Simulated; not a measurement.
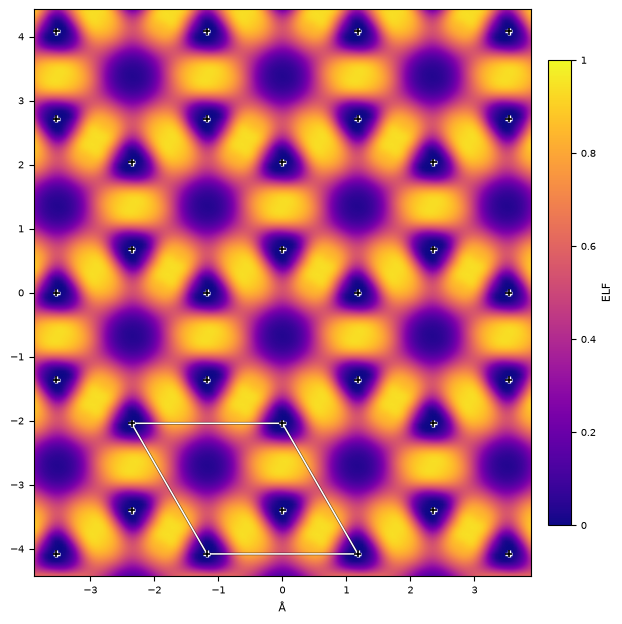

The electron localisation function on a plane through atoms (crosses mark nuclei in the plane).

Computed with DFT PBEsol+D3(BJ), scalar-relativistic, plane waves, PAW.

Candidates:
A. Te2W, a = 3.44 Å, b = 3.44 Å, c = 13.39 Å, α = 90.00°, β = 90.00°, γ = 120.00°. Space group P6₃/mmc; a structure from a database of computed crystals, not necessarily the ambient phase; PAW files of the earlier set (soft_1).
B. C, a = 2.36 Å, b = 2.36 Å, c = 6.31 Å, α = 90.00°, β = 90.00°, γ = 120.00°. Space group P6₃/mmc; a point of a scan over the structure, not its minimum; computed pressure about 48 GPa in this cell; PAW files of the earlier set (soft_1).

Which system is this?

Answer. Candidate B: C on the (001) plane of the conventional cell, which holds C. C–C (1.36 Å): the ELF peaks at about 0.95 between the atoms.

Timing: of two timed runs behind this (inputs of 4 to 6 atoms), the shorter took 2.4 s of wall time and the longer 6.1 s, on 2 threads of Intel Xeon 6975P-C (Granite Rapids). The hosts were shared, so the times are rough. The program was a development build.
